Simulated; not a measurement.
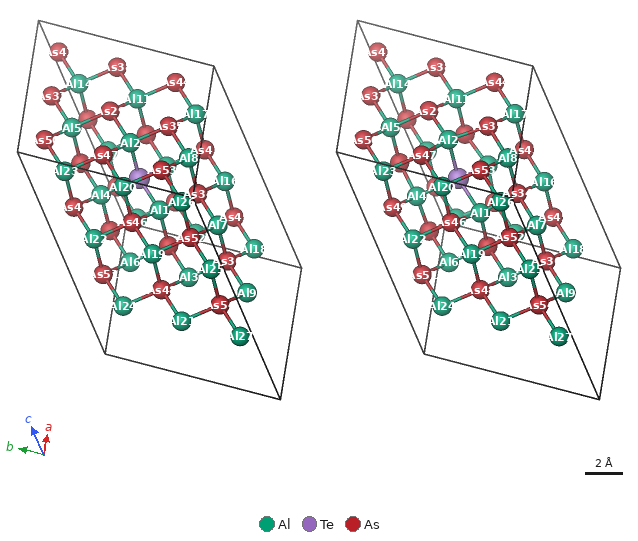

Two geometries of a defect cell of composition Al27TeAs26 (cell charge +1), drawn at one scale. One is the start of a relaxation, the other its converged end. Style: ball-and-stick. Shown: the cell of the calculation (origin shifted), from a free direction.

The calculation used DFT, PBE, plane-wave PAW, default files, scalar-relativistic. (plane-wave cutoff 420 eV; k-point mesh 2 × 2 × 2; occupations fermi dirac; smearing width 0.01 eV; no spin polarisation; atoms relaxed in a fixed cell; force threshold 0.03 eV/Å; at most 40 steps)

Q: Which geometry has the lower energy?

A: The right one is the relaxed one. The largest moves, 0.22 Å, are those of Al atoms. By element the largest moves are Al 0.22 Å, As 0.03 Å. Te stays in place. The cell stays as it was. Near-neighbour distances that change, for instance: Al–Te 2.451 → 2.667 Å, Al–As 2.451 → 2.422 Å. Among the angles between lasting bonds that change: Al–As–Al 109.5° → 103.7°, Te–Al–As 109.5° → 104.6°, As–Al–As 109.5° → 113.8°. After 2 geometry steps the energy has fallen by 1.063 eV per cell of the calculation. Largest force component: 1.6 eV/Å at the start, 0.023 eV/Å at the end. The run took 62 s on 4 threads of Arm Neoverse V2, with other jobs on the host, peak memory 5.4 GiB.

Limits of the set-up: the cell is charged, on a uniform background, and energies carry no finite-size correction.
